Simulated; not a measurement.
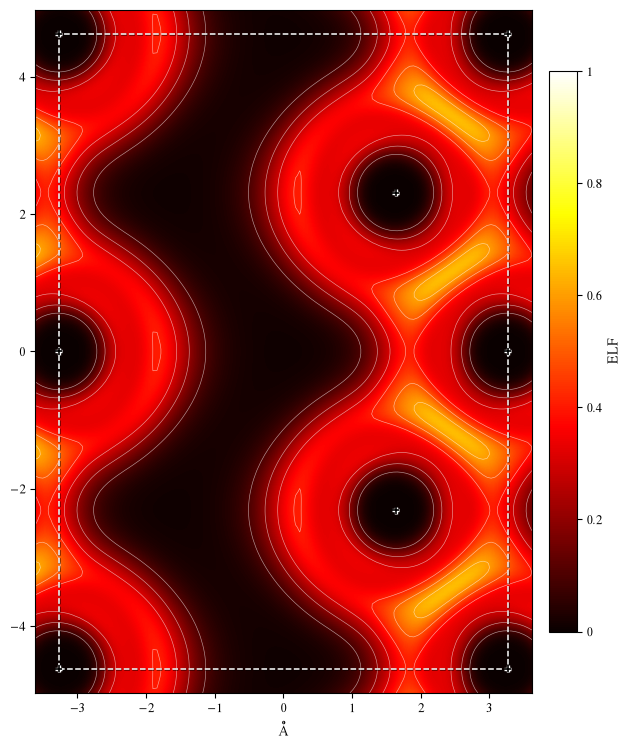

The electron localisation function on a plane through atoms (crosses mark nuclei in the plane).

Method: DFT PBEsol, scalar-relativistic, plane waves, PAW.

Candidates:
A. Sn, a = 6.54 Å, b = 6.54 Å, c = 6.54 Å, α = 90.00°, β = 90.00°, γ = 90.00°. Space group Fd-3m.
B. AlCu$_{3}$, a = 5.77 Å, b = 5.77 Å, c = 5.77 Å, α = 90.00°, β = 90.00°, γ = 90.00°. Space group Fm-3m; a cell that goes back to a database of computed crystals (as listed there, or changed since), not necessarily the ambient phase; computed without spin polarisation.

**Which system is this?**

Candidate A: Sn on the (110) plane of the conventional cell, which holds Sn. Sn–Sn (2.83 Å): the ELF peaks at about 0.65 between the atoms.

Timing: of two timed runs behind this (PBEsol cell relaxation), the shorter took 22 s of wall time and the longer 35 s, on one thread of AMD EPYC 7R43 (Zen 3) or Intel Xeon Platinum 8375C (Ice Lake). Shared hosts; development build.
